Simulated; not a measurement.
# Geometry relaxation, with input and output: SiO$_{2}$ (part 1 of 2)

System: SiO$_{2}$ (3 atoms in the cell).
Method: DFT r2SCAN, scalar-relativistic, plane waves, PAW, no spin polarisation.

The structure was made by swapping elements on the sites of another compound; it need not be a known phase. It belongs to a series of runs on one base structure; here: Zr -> Si on all its sites, cell and atoms relaxed.

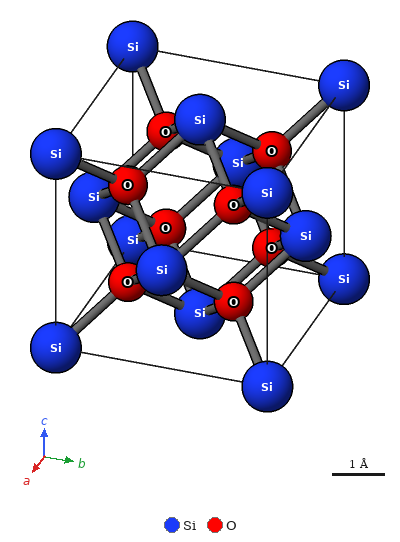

*The starting structure (ball-and-stick view of the cell 4 times as large as that of the calculation, set on its symmetry axes, seen at an oblique angle).*

Near neighbours in the crystal (not all of them lie inside the picture): Si has 8 O at 1.90 Å; O has 4 Si at 1.90 Å.

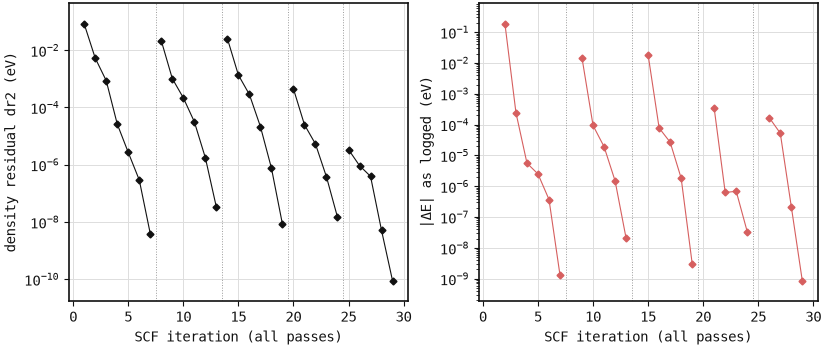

*Convergence of the self-consistent field: density residual dr2 and size of the energy change against the SCF iteration. The dotted lines part the SCF passes of the relaxation: geometry steps, rejected trials and re-solves on a re-selected basis.*

The 5 passes take 5 to 7 iterations each, 29 in all.

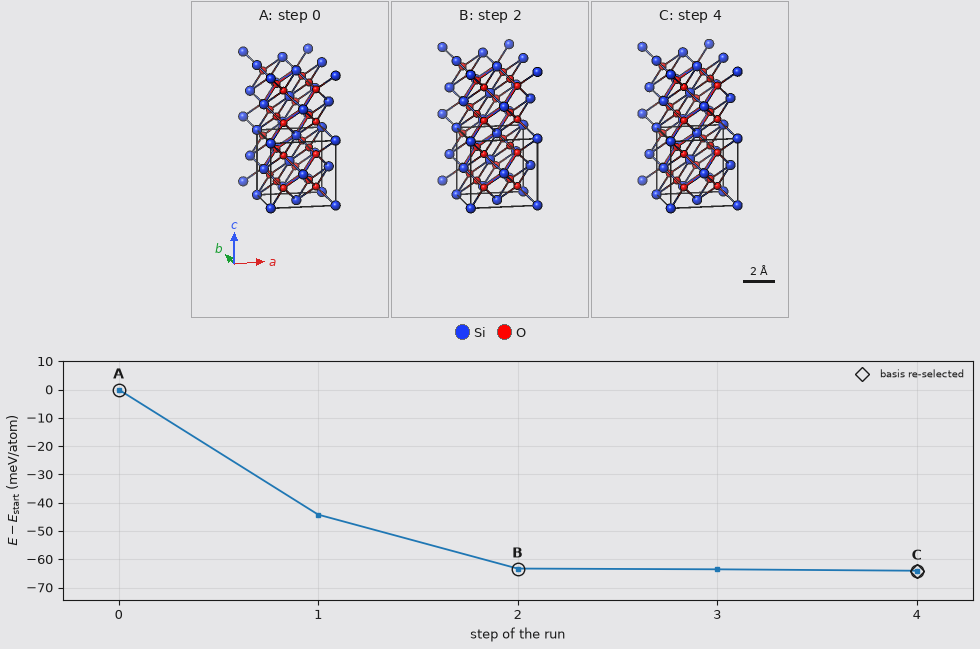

*Frames of the relaxation (ball-and-stick view of the cell 4 times as large as that of the calculation, set on its symmetry axes, repeated 1 × 2 × 2, seen slightly off an axis) above the curves, on which the letters mark them (the first geometry is step 0 here and step 1 in the log).*

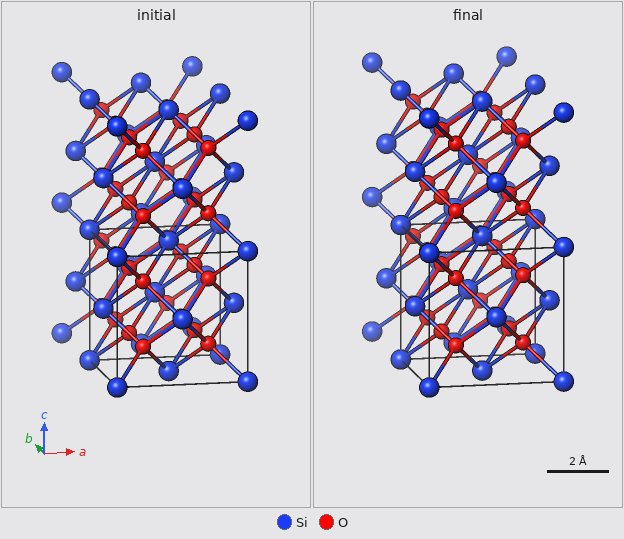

*Before (left) and after (right) the relaxation, at one scale (ball-and-stick view of the cell 4 times as large as that of the calculation, set on its symmetry axes, repeated 1 × 2 × 2, seen slightly off an axis).*

No atom moves by more than 0.005 Å relative to the cell. Cell: a = b = c 4.395 → 4.528 Å (+3.0 %). Volume +9.4 %. Distances before and after: Si1–O2 1.903 → 1.961 Å. The space group stays Fm-3m (No. 225). Over 3 geometry steps the energy falls by 63.6 meV per atom. All forces vanish by symmetry, so only the cell relaxes. Pressure: 33.36 GPa at the start and 0.05 GPa at the end. A last SCF at the same geometry on a re-selected plane-wave basis shifts the energy by −0.5 meV per atom. (Atoms are counted from 1 in the order of the input.)

These pictures come from the run below.

## Input file
```yaml
crystal:
  lattice:
    - [0.0, 2.1973889488, 2.1973889488]
    - [2.1973889488, 0.0, 2.1973889488]
    - [2.1973889488, 2.1973889488, 0.0]
  atoms:
    - { symbol: Si, position: [0.0, 0.0, 0.0] }
    - { symbol: O, position: [0.25, 0.25, 0.25] }
    - { symbol: O, position: [0.75, 0.75, 0.75] }
basis:
  ecutwfc: 500
kpoints:
  mp_grid: { grid: [8, 8, 8] }
hamiltonian:
  xc: r2scan
scf:
  occupations: { method: gaussian, width: 0.1 }
output:
  forces: true
  stress: true
  eigenvalues: true
relax:
  adjacent_minimum: "off"
  f_tol: 0.05
  max_steps: 60
  cell: { stress_tol: 0.5 }
```

Command:
```bash
dft run input.yaml --threads 1 --pin off --max-ram 2560MiB --backend cpu --events-out ev --progress --plain --runs-dir out
```

## Log
```
Engine: dft, x86_64-unknown-linux-gnu
Pseudopotentials: kind: paw
Pseudopotential: Si, paw, valence charge 4, recommended cutoff 500 eV (meta_gga), Si.paw
Pseudopotential: O, paw, valence charge 6, recommended cutoff 500 eV (meta_gga), O.paw
Functional definition: r2SCAN
  parameter k0 = 0.174
  parameter k1 = 0.065
  parameter a1 = 4.9479
  exchange = r2scan_x(k0 = k0, k1 = k1, a1 = a1)
  correlation = r2scan_c
Crystal: 3 atoms, lattice volume = 21.220 Å³
Basis set: ecut = 500 eV, 537 PW (Γ), exchange–correlation on 96×96×96 points (64 copies of the dense FFT grid, shifted against one another)
Bands: 12, of which v1, the nominal top of the filled ones, is band 8 counted from 1 (7 counted from 0)
Symmetry: 48 space group operations
Space group: Fm-3m (ITA 225), of the structure as read, at distance tolerance 2.8e-5 Å
k-points: 29 of 512
Non-local potential: Si, projectors of the file, l = 0: 2, l = 1: 2, l = 2: 2
Non-local potential: O, projectors of the file, l = 0: 2, l = 1: 2, l = 2: 1
PAW form: soft (Blöchl's): semilocal exchange-correlation on the pseudo side does not see the compensation charge
PAW frozen core: Si, regenerated for the run's functional (the file was generated under x = pbe(κ = 0.804, μ = 0.2195149727645171), c = pbe(β = 0.06672455060314922))
PAW frozen core: O, regenerated for the run's functional (the file was generated under x = pbe(κ = 0.804, μ = 0.2195149727645171), c = pbe(β = 0.06672455060314922))
PAW one-centre angular grid: Si, 302 points (default); XC on 160 Gauss nodes
PAW one-centre angular grid: O, 302 points (default); XC on 160 Gauss nodes
Initial density: superposition of atomic densities (neutral atoms: chi_scale 0, normalization atom), corrected by the library's trained network
Initial wavefunctions: pseudopotential atomic-orbital guess
Functional: x = r2scan, c = r2scan; τ floored in thin density (d = 2e-4 eV/Å³)
SCF iter   1: F=—  HF=-1775.657608 eV  |F-HF|=—  |Δ(HF+E_count)|=         —  Δρ=1.93e-2  dr2=8.26e-2  dr2_τ=2.97e-1  ethr=1.77e-3  ⟨swp⟩=5.9  Hψ=2236  notcnv=0
preconditioner: auto → none  [insulator: Δε(μ)=2.981 eV  Ē_g=19.510 eV  σ=0.100 eV  W_gap=1.00  n_scr=8 (ndim 8)  ℏωp=32.2 eV  f_vac=0.006  D(μ)=0.00/eV (n_scr^D=0)  ε∞_Penn≈3.7]
SCF iter   2: F=—  HF=-1775.842419 eV  |F-HF|=—  |Δ(HF+E_count)|=   1.85e-1  Δρ=7.87e-3  dr2=5.31e-3  dr2_τ=1.88e-3  ethr=5.16e-4  ⟨swp⟩=2.2  Hψ=926  notcnv=0
SCF iter   3: F=—  HF=-1775.842661 eV  |F-HF|=—  |Δ(HF+E_count)|=   2.42e-4  Δρ=2.91e-3  dr2=8.62e-4  dr2_τ=8.36e-5  ethr=3.32e-5  ⟨swp⟩=2.0  Hψ=570  notcnv=0
SCF iter   4: F=—  HF=-1775.842667 eV  |F-HF|=—  |Δ(HF+E_count)|=   5.60e-6  Δρ=4.54e-4  dr2=2.63e-5  dr2_τ=2.61e-6  ethr=5.39e-6  ⟨swp⟩=2.9  Hψ=598  notcnv=0
SCF iter   5: F=—  HF=-1775.842664 eV  |F-HF|=—  |Δ(HF+E_count)|=   2.50e-6  Δρ=1.28e-4  dr2=2.68e-6  dr2_τ=1.65e-7  ethr=1.64e-7  ⟨swp⟩=2.0  Hψ=527  notcnv=0
SCF iter   6: F=—  HF=-1775.842665 eV  |F-HF|=—  |Δ(HF+E_count)|=   3.71e-7  Δρ=4.18e-5  dr2=2.92e-7  dr2_τ=1.04e-8  ethr=1.67e-8  ⟨swp⟩=2.5  Hψ=564  notcnv=0
SCF iter   7: F=-1775.842665 eV  HF=-1775.842665 eV  |F-HF|=1.21e-9  |Δ(HF+E_count)|=   1.29e-9  Δρ=4.80e-6  dr2=3.87e-9  dr2_τ=1.11e-10  ethr=6.25e-10  ⟨swp⟩=5.5  Hψ=1684  notcnv=0
SCF 1 converged in 7 iterations: F = -1775.842665 eV  dr2 = 3.87e-9
  greatest PAW one-centre occupation: 0.883 electrons in one spin orbital (limit 2), on the O atom at site 2 (counted from 0), in its partial waves of l = 0
relax step   1: F+E_penalty+E_count = -1775.84266453 eV  Δ(F+E_penalty+E_count) = +0.000e0 eV  max|allowed force component| = 1.079e-17 eV/Å  Δτ_max = 0.0000 Å  P = +33.356 GPa  Ω = 21.220 Å³  (7 SCF iters, dr2 threshold 1.00e-7 eV, accepted)
Crystal: 3 atoms, lattice volume = 22.075 Å³
Initial density: handed on by an earlier stage of this run
Initial wavefunctions: those handed on with the density
iter 1 solved again at ethr=1.36e-4 eV; its pass at ethr=3.10e-3 eV (dr2=2.17e-2 eV) is discarded
SCF iter   1: F=—  HF=-1775.960936 eV  |F-HF|=—  |Δ(HF+E_count)|=         —  Δρ=1.10e-2  dr2=2.14e-2  dr2_τ=2.77e-2  ethr=1.36e-4  ⟨swp⟩=1.0  Hψ=2371  notcnv=0
preconditioner: auto → none  [insulator: Δε(μ)=2.658 eV  Ē_g=18.686 eV  σ=0.100 eV  W_gap=1.00  n_scr=8 (ndim 8)  ℏωp=31.6 eV  f_vac=0.006  D(μ)=0.00/eV (n_scr^D=0)  ε∞_Penn≈3.9]
SCF iter   2: F=—  HF=-1775.975213 eV  |F-HF|=—  |Δ(HF+E_count)|=   1.43e-2  Δρ=2.93e-3  dr2=1.02e-3  dr2_τ=5.91e-4  ethr=1.34e-4  ⟨swp⟩=2.1  Hψ=668  notcnv=0
SCF iter   3: F=—  HF=-1775.975307 eV  |F-HF|=—  |Δ(HF+E_count)|=   9.38e-5  Δρ=1.21e-3  dr2=2.17e-4  dr2_τ=1.35e-5  ethr=6.40e-6  ⟨swp⟩=2.2  Hψ=517  notcnv=0
SCF iter   4: F=—  HF=-1775.975326 eV  |F-HF|=—  |Δ(HF+E_count)|=   1.92e-5  Δρ=4.59e-4  dr2=3.16e-5  dr2_τ=1.88e-6  ethr=1.36e-6  ⟨swp⟩=1.0  Hψ=348  notcnv=0
SCF iter   5: F=—  HF=-1775.975328 eV  |F-HF|=—  |Δ(HF+E_count)|=   1.50e-6  Δρ=1.08e-4  dr2=1.75e-6  dr2_τ=9.77e-8  ethr=1.98e-7  ⟨swp⟩=1.0  Hψ=348  notcnv=0
SCF iter   6: F=-1775.975328 eV  HF=-1775.975328 eV  |F-HF|=1.13e-8  |Δ(HF+E_count)|=   2.06e-8  Δρ=1.55e-5  dr2=3.29e-8  dr2_τ=2.42e-9  ethr=1.87e-9  ⟨swp⟩=5.2  Hψ=1672  notcnv=0
SCF 2 converged in 6 iterations: F = -1775.975328 eV  dr2 = 3.29e-8
  greatest PAW one-centre occupation: 0.881 electrons in one spin orbital (limit 2), on the O atom at site 2 (counted from 0), in its partial waves of l = 0
relax step   2: F+E_penalty+E_count = -1775.97532787 eV  Δ(F+E_penalty+E_count) = -1.327e-1 eV  max|allowed force component| = 2.197e-17 eV/Å  Δτ_max = 0.0000 Å  P = +17.272 GPa  Ω = 22.075 Å³  energy of the carried Pulay correction = -1.034e-3 eV  (6 SCF iters, dr2 threshold 3.00e-7 eV, accepted)
Crystal: 3 atoms, lattice volume = 23.073 Å³
Basis set: ecut = 500 eV, 561 PW (Γ), exchange–correlation on 96×96×96 points (64 copies of the dense FFT grid, shifted against one another)
iter 1 solved again at ethr=1.63e-4 eV; its pass at ethr=3.10e-3 eV (dr2=2.61e-2 eV) is discarded
```

Time and hardware: a run of the r2SCAN cell relaxation behind this (3 atoms in its input) took 5.2 s of wall time on one thread of Intel Xeon Platinum 8488C (Sapphire Rapids), with a peak memory of 0.41 GiB. The host was shared, and the program was a development build.
